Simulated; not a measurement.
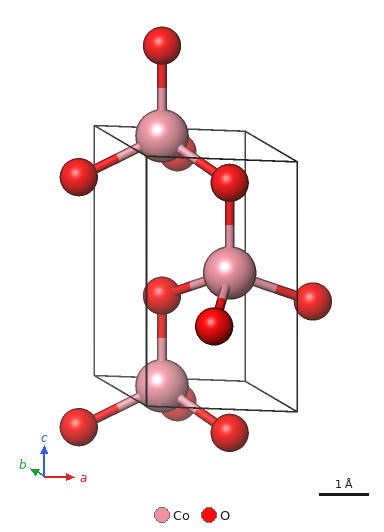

The crystal in a ball-and-stick representation, seen slightly off an axis. Thin lines show the conventional unit cell, with boundary atoms drawn in all their periodic places. Some neighbours outside the box are added.

CoO, space group P6_3mc (No. 186), a = 3.14 Å, b = 3.14 Å, c = 5.24 Å, α = 90.00°, β = 90.00°, γ = 120.00°.

Computational set-up: DFT PBE, scalar-relativistic, plane waves, PAW, a 420 eV plane-wave basis, a 12×12×8 k-point grid, Gaussian smearing of 0.01 eV, collinear spins. The state is antiferromagnetic, in a cell of 4 atoms.

### Is it conducting or gapped at this level?

A semiconductor at this level, with a gap of 0.05 eV.

### How far is the cell from zero pressure?

The computed pressure is 4.2 GPa (compressed: it would expand). The stress isn't hydrostatic: its largest component is 5.1 GPa in size.

The cell started as a structure listed in the Materials Project. Later steps of the study changed the cell or its atoms. It went into a calculation with the program.

At this level of theory the cell isn't at rest (compressed, at 4 GPa), so its distances can differ from those at equilibrium, the more so the softer the solid, and its magnetic state may change on relaxation.

Cost: the run behind this (4 atoms in its input, 2 SCF iterations) took 74 s on one thread of Intel Xeon at 2.7 GHz, with a peak memory of 0.55 GiB. Launch command: `dft run input.yaml --threads 1 --pin off --max-ram 2560MiB --backend cpu --events-out ev --progress --plain --runs-dir out`. The host was shared, so the time is rough. The program was a development build.
